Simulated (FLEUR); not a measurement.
## NiSi2: 7 runs along one coordinate

System: NiSi2 (3 atoms in the cell).
Method: Kohn-Sham DFT of a periodic cell, PBEsol, all-electron, spin-polarised (FLEUR MaX-R8.1 (later development tree)).

The 7 runs differ only in the geometry, by an even scaling of the cell at fixed fractional positions. The structure derives from an entry of the Crystallography Open Database.

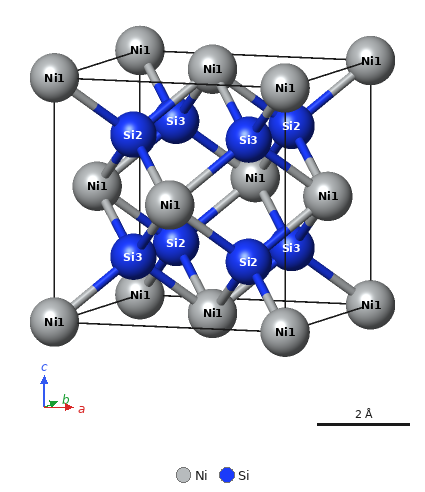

Figure 1. The structure of run 4 (ball-and-stick view of the cell 4 times as large as that of the calculation, set on its symmetry axes, seen slightly off an axis; atoms are numbered from 1 in the order of the input). An atom can appear more than once, as a periodic image.

**Input of run 4**
```
<?xml version="1.0" encoding="UTF-8" standalone="no"?>
<fleurInput fleurInputVersion="0.39">
   <comment>
      Si2Ni                                                                                               
   </comment>
   <calculationSetup>
      <cutoffs Kmax="5.27" Gmax="16.3" GmaxXC="16.3" numbands="0"/>
      <scfLoop itmax="60" minDistance="0.00001" maxIterBroyd="15" imix="Anderson" alpha="0.05" precondParam="0.0" spinf="2.0" sdNocoIR="T"/>
      <coreElectrons ctail="T" frcor="F" kcrel="0" coretail_lmax="0"/>
      <xcFunctional name="PBEs" relativisticCorrections="F"/>
      <magnetism jspins="2"/>
      <soc l_soc="F" theta="0.0" phi="0.0" spav="F"/>
      <expertModes spex="0" secvar="F"/>
      <geometryOptimization l_f="T" forcealpha="1.0" forcemix="BFGS" epsdisp="0.0005" epsforce="0.0002"/>
      <ldaU l_linMix="F" mixParam="0.05" spinf="1.0"/>
   </calculationSetup>
   <cell>
      <bzIntegration valenceElectrons="42.0" mode="hist" fermiSmearingEnergy="0.00183747">
         <kPointListSelection listName="default-1"/>
         <!-- k-points included here -->
         <xi:include xmlns:xi="http://www.w3.org/2001/XInclude" href="kpts.xml"> </xi:include>
      </bzIntegration>
      <!-- symmetry operations included here -->
      <xi:include xmlns:xi="http://www.w3.org/2001/XInclude" href="sym.xml"> </xi:include>
      <bulkLattice scale="1.0">
         <bravaisMatrix>
            <row-1>    0.0000000000000000     5.1079297147937996     5.1079297147937996</row-1>
            <row-2>    5.1079297147937996     0.0000000000000000     5.1079297147937996</row-2>
            <row-3>    5.1079297147937996     5.1079297147937996     0.0000000000000000</row-3>
         </bravaisMatrix>
      </bulkLattice>
   </cell>
   <atomSpecies>
      <species name="Nickel (Ni1.000" element="Ni" atomicNumber="28">
         <mtSphere radius="2.11" gridPoints="721" logIncrement="0.017"/>
         <atomicCutoffs lmax="9" lnonsphr="9"/>
         <electronConfig flipSpins="F">
            <coreConfig>(1s1/2) (2s1/2) (2p1/2) (2p3/2)</coreConfig>
            <valenceConfig>(3s1/2) (3p1/2) (3p3/2) (4s1/2) (3d3/2) (3d5/2)</valenceConfig>
            <stateOccupation state="(3d3/2)" spinUp="1.6" spinDown="1.6"/>
            <stateOccupation state="(3d5/2)" spinUp="2.9" spinDown="1.9"/>
         </electronConfig>
         <energyParameters s="4" p="4" d="3" f="4"/>
         <lo type="SCLO" l="0" n="3" eDeriv="0"/>
         <lo type="SCLO" l="1" n="3" eDeriv="0"/>
         <lo type="SCLO" l="1" n="3" eDeriv="1"/>
         <lo type="SCLO" l="2" n="3" eDeriv="2"/>
         <lo type="SCLO" l="3" n="4" eDeriv="2"/>
      </species>
      <species name="Silicon (Si)" element="Si" atomicNumber="14">
         <mtSphere radius="1.86" gridPoints="635" logIncrement="0.018"/>
         <atomicCutoffs lmax="8" lnonsphr="8"/>
         <electronConfig flipSpins="F">
            <coreConfig>(1s1/2)</coreConfig>
            <valenceConfig>(2s1/2) (2p1/2) (2p3/2) (3s1/2) (3p1/2) (3p3/2)</valenceConfig>
            <stateOccupation state="(3p1/2)" spinUp="0.333333" spinDown="0.333333"/>
            <stateOccupation state="(3p3/2)" spinUp="0.666667" spinDown="0.666667"/>
         </electronConfig>
         <energyParameters s="3" p="3" d="3" f="4"/>
         <lo type="SCLO" l="0" n="2" eDeriv="0"/>
         <lo type="SCLO" l="1" n="2" eDeriv="0"/>
         <lo type="SCLO" l="2" n="3" eDeriv="2"/>
         <lo type="SCLO" l="3" n="4" eDeriv="2"/>
      </species>
   </atomSpecies>
   <atomGroups>
      <atomGroup species="Nickel (Ni1.000">
         <relPos label="                   1">.0000000000 .0000000000 .0000000000</relPos>
         <force calculate="T" relaxXYZ="TTT"/>
      </atomGroup>
      <atomGroup species="Silicon (Si)">
         <relPos label="                   2">-1.000/4.000 -1.000/4.000 -1.000/4.000</relPos>
         <relPos label="                   3">1.000/4.000 1.000/4.000 1.000/4.000</relPos>
         <force calculate="T" relaxXYZ="TTT"/>
      </atomGroup>
   </atomGroups>
   <output dos="F" band="F" slice="F">
      <checks vchk="F" cdinf="F"/>
      <bandDOS minEnergy="-.5*Htr" maxEnergy="0.5*Htr" sigma="0.015" storeEVData="T"/>
      <vacuumDOS vacdos="F" integ="F" star="F" nstars="0" locx1="0.0" locy1="0.0" locx2="0.0" locy2="0.0" nstm="0" tworkf="0.0"/>
      <unfoldingBand unfoldBand="F" supercellX="1" supercellY="1" supercellZ="1"/>
      <plotting iplot="0" polar="F">
         <plot TwoD="T" vec1="  1.0  0.0  0.0" vec2="  0.0  1.0  0.0" vec3="  0.0  0.0  1.0" zero="  0.0  0.0  0.0" file="plot"/>
      </plotting>
      <chargeDensitySlicing numkpt="0" minEigenval="0.0" maxEigenval="0.0" nnne="0" pallst="F"/>
      <specialOutput eonly="F"/>
      <moessbauerParams electricFieldGradient="T" isomerShift="T" coreHyperfine="T" valenceHyperfine="T"/>
      <magneticCircularDichroism mcd="F" energyLo="-10.0" energyUp="0.0"/>
   </output>
  <!-- We include the file relax.xml here to enable relaxations (see documentation) -->
  <xi:include xmlns:xi="http://www.w3.org/2001/XInclude" href="relax.xml"> <xi:fallback/> </xi:include>
</fleurInput>
```

Command:
```bash
inpgen -f crystal.txt -profile fastHighL; mpirun -n 4 fleur_MPI -pe_per_kpt 1
```

Lattice vectors (Å) and fractional positions of run 4:
```
   0.000000    2.703000    2.703000
   2.703000    0.000000    2.703000
   2.703000    2.703000    0.000000
Ni  0.000000  0.000000  0.000000
Si  0.750000  0.750000  0.750000
Si  0.250000  0.250000  0.250000
```

Run 2 has the same physical settings and fractional positions; its lattice vectors (Å) are:
```
   0.000000    2.666468    2.666468
   2.666468    0.000000    2.666468
   2.666468    2.666468    0.000000
```

**Results, with one run withheld**

| run | volume per atom (Å³) | free energy per atom, from the lowest run given (meV) |
| --- | --- | --- |
| 1 | 12.376 | 20.25 |
| 2 | 12.639 | ? |
| 3 | 12.902 | 1.08 |
| 4 | 13.166 | 0.00 |
| 5 | 13.429 | 3.91 |
| 6 | 13.692 | 12.35 |
| 7 | 13.956 | 24.90 |

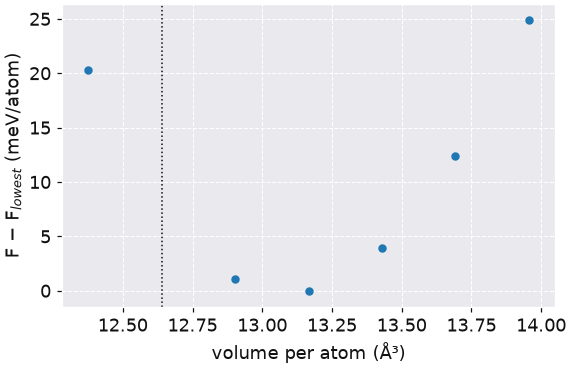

Figure 2. Free energy per atom of the runs given; the dotted line marks run 2.

Fit the runs given and predict run 2.

A cubic polynomial in V^(−2/3) (the Birch–Murnaghan form), fitted to the 6 runs given, misses them by at most 0.01 meV per atom. With x = V^(−2/3) − 0.17871 Å⁻², it reads F = 0.58672 − 1193.6 x + 4.3997e+05 x² − 1.4936e+05 x³ (meV per atom). At run 2 it gives 7.64 meV per atom, and the run itself gives 7.65. The fit has its minimum at 13.087 Å³ per atom, where V d²F/dV² gives 155 GPa: the bulk modulus at this level, since symmetry fixes the shape and the positions.

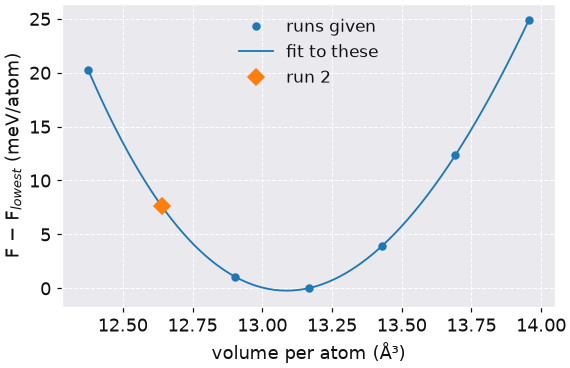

Figure 3. The fit and the withheld run.

**Output (run 2)**
```
Welcome to FLEUR        (www.flapw.de)
      MaX-Release 8.1          (www.max-centre.eu)

 ========== k-point set info ==========
 Selected k-point list: default-1
 k-point list type: mesh
 9 x 9 x 9
 Number of k points: 35

 ------------Calculation Setup---------------------------
 Number of MPI-tasks      :            4
 Number of PE/node        :            4
 Number of OMP-threads    :            1
 Using exactly            1  PE per kpt
 k-points in parallel     :            4
 Using exactly            1  PE per kpt
 Using exactly            1  PE per kpt
 pe's per k-point         :            1
 No of k-point loops      :            8
 Info/Warning             : your k-point parallelism is not fully load-balanced
 Using exactly            1  PE per kpt
 Eigenvalue solver        :       lapack
 Number of basis functions:          747
 Approximate size of matrices (H+S) per k-point:         0.008 GB
 --------------------------------------------------------

 Iteration:     1   Distance:      17.66873805 me/bohr^3

 Iteration:     2   Distance:      16.38624450 me/bohr^3

 Iteration:     3   Distance:      13.89753198 me/bohr^3

 Iteration:     4   Distance:      12.63174521 me/bohr^3

 Iteration:     5   Distance:      11.90346117 me/bohr^3

 Iteration:     6   Distance:      11.97230619 me/bohr^3

 Iteration:     7   Distance:       4.12223633 me/bohr^3

 Iteration:     8   Distance:       4.89296733 me/bohr^3

 Iteration:     9   Distance:       0.68841403 me/bohr^3

 Iteration:    10   Distance:       0.71947099 me/bohr^3

 Iteration:    11   Distance:       0.16411522 me/bohr^3

 Iteration:    12   Distance:       0.28728367 me/bohr^3

 Iteration:    13   Distance:       0.04604555 me/bohr^3

 Iteration:    14   Distance:       0.03998659 me/bohr^3

 Iteration:    15   Distance:       0.00507750 me/bohr^3

 Iteration:    16   Distance:       0.00306985 me/bohr^3

 Iteration:    17   Distance:       0.00170284 me/bohr^3

 Iteration:    18   Distance:       0.00031894 me/bohr^3

 Iteration:    19   Distance:       0.00014883 me/bohr^3

 Iteration:    20   Distance:       0.00024336 me/bohr^3

 Iteration:    21   Distance:       0.00002691 me/bohr^3

 Iteration:    22   Distance:       0.00001395 me/bohr^3

 Iteration:    23   Distance:       0.00000189 me/bohr^3

 ********************************************************************
 Run finished successfully
 Stop message:
   all done
 ********************************************************************
```

Wall times with 3 atoms in the input: PBEsol equation of state (6 runs), 5.2 to 6.3 min each; PBEsol single point, 8.2 min. They ran on one thread of Arm Neoverse V1. Launch command: `inpgen -f crystal.txt -profile fastHighL; fleur_MPI`. This isn't a like-for-like benchmark. The hosts were shared with other jobs.
